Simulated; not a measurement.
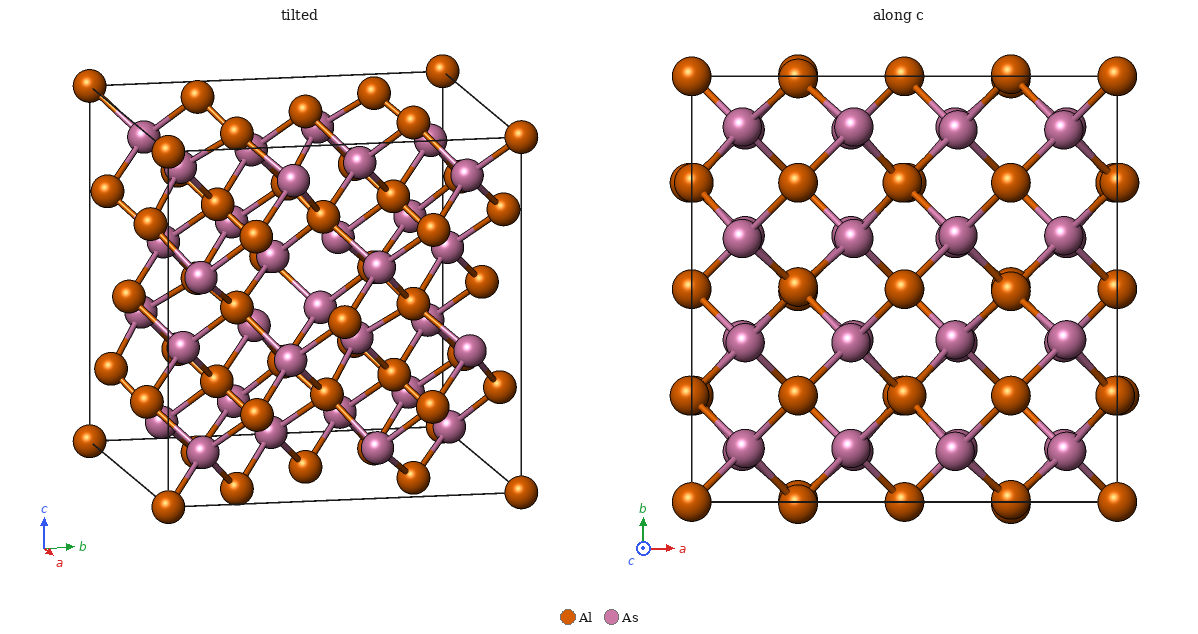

The crystal in a ball-and-stick representation, seen slightly off an axis and along the c axis. Lines trace the edges of the conventional unit cell.

The composition is Al7As8.

Describe the coordination of Al.

Each Al has four As in a tetrahedral arrangement.

Does the bonding give isolated units, chains, sheets or a framework?

The bonds build a three-dimensional framework.

Starting structure: a structure listed in the Materials Project, repeated into a supercell with a point defect put in. The atoms were relaxed in a fixed cell with DFT PBE, scalar-relativistic, plane waves, PAW.

Time and hardware: the PBE relaxation behind this (15 atoms in its input) took 37 s of wall time on 4 threads of AMD EPYC (Zen 3), with a peak memory of 1.1 GiB. The host was shared, and the program was a development build.
